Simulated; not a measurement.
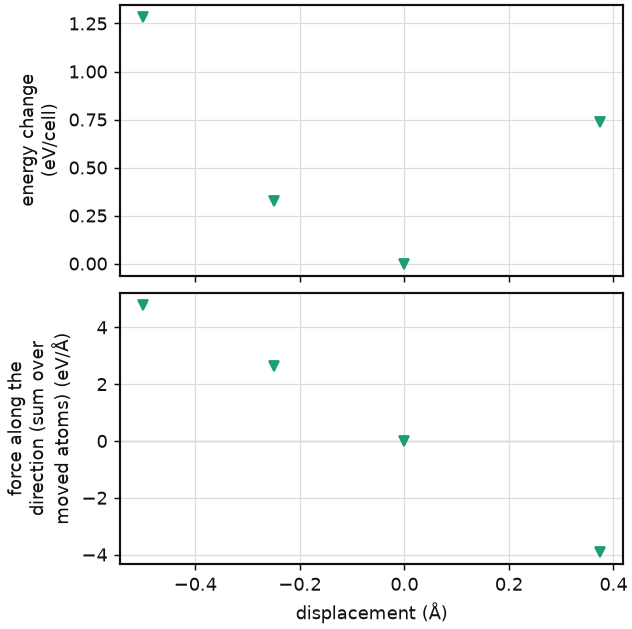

Plotted: energy change and force along the direction (sum over moved atoms) against displacement for ZrB, space group Fm-3m (No. 225).

The given structure:
```
CELL_PARAMETERS angstrom
0.00000 2.32500 2.32500
2.32500 0.00000 2.32500
2.32500 2.32500 0.00000
ATOMIC_POSITIONS crystal
Zr 0.00000 0.00000 0.00000
B 0.50000 0.50000 0.50000
```

Computed with an electronic-structure code: all atoms of one element of a crystal moved along a line, all else fixed, by plane-wave density functional theory with PAW datasets, free energies less that of the undisturbed cell; scalar-relativistic. Level: PBE, no spin polarisation.

- wave cutoff: 420 eV
- k mesh: 18×18×18
- occupations: Gaussian
- smearing width: 0.15 eV
- k shift: (0, 0, 0) (mesh steps)
- start: as given
- moved element: B
- direction: (0.5774, 0.5774, 0.5774) (Cartesian unit vector)

Q: Is the given structure stable along this path?

A: Yes: the energy rises on both sides of the starting structure, which is therefore a minimum along this path.

Q: What does the force along the direction (sum over moved atoms) do across the range?

A: It falls from 4.77 eV/Å at displacement −0.500 Å to −3.91 eV/Å at 0.375 Å, and changes sign near 0.00 Å.

Keep in mind: reference crystal is not relaxed.

Run times: 4 of the runs behind this (PBE single point; inputs of 2 atoms) took 4.6 to 7.8 s of wall time each, on one thread of Arm Neoverse V1 (where recorded). Launch command of the longest: `dft run input.yaml --threads 1 --pin off --max-ram 1228MiB --backend cpu --events-out ev --progress --plain --runs-dir out`. Some hosts were shared, so the times are rough. The program was a development build.
